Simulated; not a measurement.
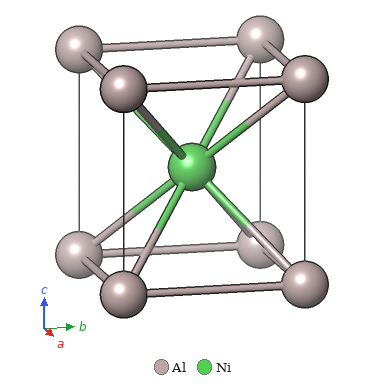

System: AlNi, space group Cmmm (No. 65). The picture shows the cell.

Structure:
```xyz
2
Lattice="1.9387 -1.9532 0.0000 1.9387 1.9532 0.0000 0.0000 0.0000 3.0994" Properties=species:S:1:pos:R:3 pbc="T T T"
Al    0.0000    0.0000    0.0000
Ni    1.9387    0.0000    1.5497
```

Method: deformation of a crystal at fixed volume, lengths along the axis scaled against those across it, fractional coordinates fixed, by plane-wave density functional theory with PAW datasets, free energies less that of the undisturbed cell, pressure positive in compression; scalar-relativistic. Level: PBE, no spin polarisation.

```
       setting                              value
   wave cutoff                             420 eV
        k mesh                           20×20×18
   occupations                           Gaussian
smearing width                            0.15 eV
       k shift             (0, 0, 0) (mesh steps)
         start                           as given
          path                              axial
axis direction  (0, 0, 1) (Cartesian unit vector)
```

Predict the energy change and pressure against relative axial ratio. The relative axial ratio takes the values 0.85, 0.92, 0.96, 1.00, 1.10, 1.20.

The energy change is −17 meV/atom at relative axial ratio 0.85 and 90 meV/atom at 1.20; the lowest computed point is at relative axial ratio 0.92 (−18 meV/atom). The pressure goes from 5.448 GPa at relative axial ratio 0.85 to 7.592 GPa at 1.20, not monotonically, with a low of 5.383 GPa at 0.92.

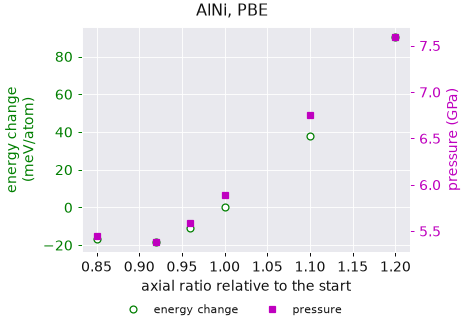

Keep in mind: no spin polarisation, a magnetic state may lie lower; reference crystal is not relaxed; the atomic fractions, and in a volume scan the shape, are frozen while scaling, which makes layered, chain and framework solids too stiff.

Time and hardware: 6 of the runs behind this (PBE single point; inputs of 2 atoms) took 19 to 20 s of wall time each (median 20 s), on one thread (processor not recorded). The program was a development build.
